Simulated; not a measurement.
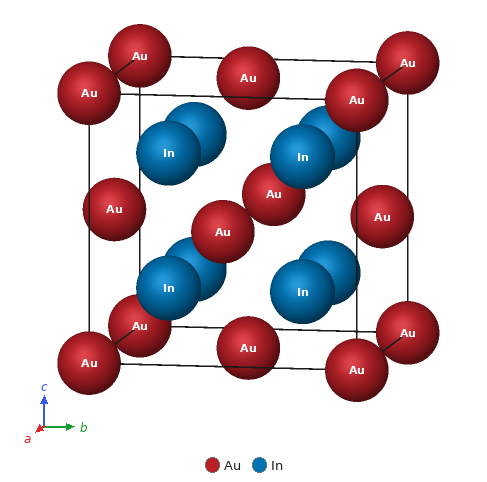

In₂Au, fluorite (CaF₂ type), space group Fm-3m (No. 225), a = 6.502 Å, b = 6.502 Å, c = 6.502 Å, α = 90.00°, β = 90.00°, γ = 90.00°. We look at a spheres-only model of the crystal slightly off an axis. One conventional unit cell is framed, with atoms on its boundary repeated. This one geometry was run with four functionals. The cell is a structure as deposited in the Crystallography Open Database.

Alike in all runs: unnamed code; potentials built-in PAW; cutoff 420 eV; k mesh 4 × 4 × 4 on the run's cell of 3 atoms; occupations fermi-dirac, width 0.05 eV; no spin polarisation; no spin-orbit coupling. All runs are metallic.

| level | pressure (GPa) |
| --- | --- |
| PBE0 | 3.0 |
| HSE06 | ? |
| LDA | -1.2 |
| PBEsol | 1.2 |

### Fill in the row of HSE06.

Pressure 3.1 GPa. That is the highest pressure of all.

### Order the levels by the equilibrium volume that these pressures point to, smallest first.

LDA (-1.2 GPa), PBEsol (1.2 GPa), PBE0 (3.0 GPa), HSE06 (3.1 GPa). A higher pressure at one volume points to a larger equilibrium volume, as long as the bulk moduli are alike; rows a few tenths of a GPa apart can't be told apart.

Notes on single rows: PBE0 and HSE06: the k mesh is coarse (spacing up to 0.42 Å⁻¹), so the values aren't converged, least of all with exact exchange; PBE0, HSE06, LDA and PBEsol: the k mesh is coarse (spacing up to 0.42 Å⁻¹), so the values aren't converged.

Caveat: rows whose functional differs from that of their potentials carry a shift in pressure and volume, which can reorder them; spin-orbit coupling is left out, which matters for Au, if less for volumes and forces than for levels.

Time and hardware: 4 timed runs behind this (inputs of 3 atoms) took 1.5 to 19 s of wall time each, on 2 threads of Arm Neoverse V1. Launch command: `dft run input.yaml --threads 2 --pin off --max-ram 5632MiB --backend cpu --events-out ev --progress --plain --runs-dir out`. The hosts were shared, and the program was a development build.
